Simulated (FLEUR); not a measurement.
System: fcc Pt, space group Fm-3m (No. 225), 1 atom in the primitive cell. The cell is scaled at fixed shape and fractional positions; at the middle volume, cubic a = 3.922 Å. Computed with FLEUR: PBEsol, all-electron, no spin polarisation, no spin-orbit coupling, 12×12×12 k mesh, Fermi-Dirac smearing of 0.05 eV.

It is a metal. At 15.08 Å³/atom some levels near the Fermi level are W single above at +0.49 eV, L single below at −0.59 eV, Γ double below at −1.65 eV and Γ band bottom at −10.35 eV (named by k point, degeneracy and side).

> How does each level move against the Fermi level from 14.18 Å³/atom to 15.98 Å³/atom?

W single above goes from +0.55 to +0.43 eV, L single below goes from −0.84 to −0.35 eV, Γ double below goes from −1.82 to −1.50 eV and Γ band bottom goes from −11.06 to −9.70 eV. The Fermi level lies 11.06 eV above the band bottom at the smallest volume and 9.70 eV at the largest, a power law of about V^−1.09.

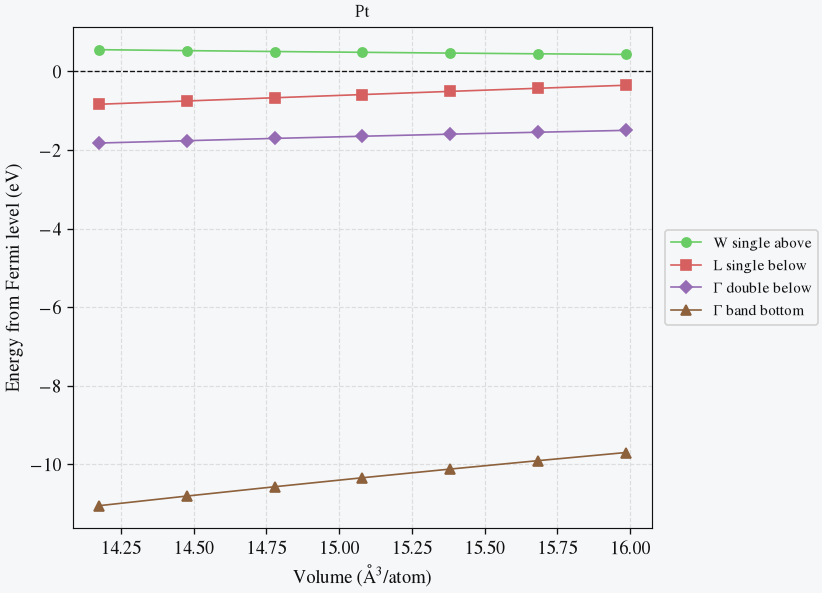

Levels at named k points against volume, from the Fermi level of each run. Each is named by its point, its degeneracy (spin aside) and its side of the Fermi level at the middle volume, where it is the nearest level on that side; the band bottom is the lowest valence level above the core-like shells.

| volume | W single above (eV) | L single below (eV) | Γ double below (eV) | Γ band bottom (eV) |
| --- | --- | --- | --- | --- |
| 14.18 Å³/atom | 0.55 | −0.84 | −1.82 | −11.06 |
| 14.48 Å³/atom | 0.53 | −0.75 | −1.76 | −10.81 |
| 14.78 Å³/atom | 0.51 | −0.67 | −1.71 | −10.57 |
| 15.08 Å³/atom | 0.49 | −0.59 | −1.65 | −10.35 |
| 15.38 Å³/atom | 0.47 | −0.51 | −1.60 | −10.12 |
| 15.68 Å³/atom | 0.45 | −0.43 | −1.55 | −9.91 |
| 15.98 Å³/atom | 0.43 | −0.35 | −1.50 | −9.70 |

Spin-orbit coupling is left out, which matters for Pt. The Fermi level is that of this mesh and smearing.

Wall-clock times: PBEsol equation of state (6 runs), 12 to 15 s each; PBEsol single point, 25 s. They ran on one thread of Arm Neoverse V2. Launch command: `inpgen -f crystal.txt -profile fastHighL; fleur_MPI`. This isn't a like-for-like benchmark. The hosts were shared with other jobs.
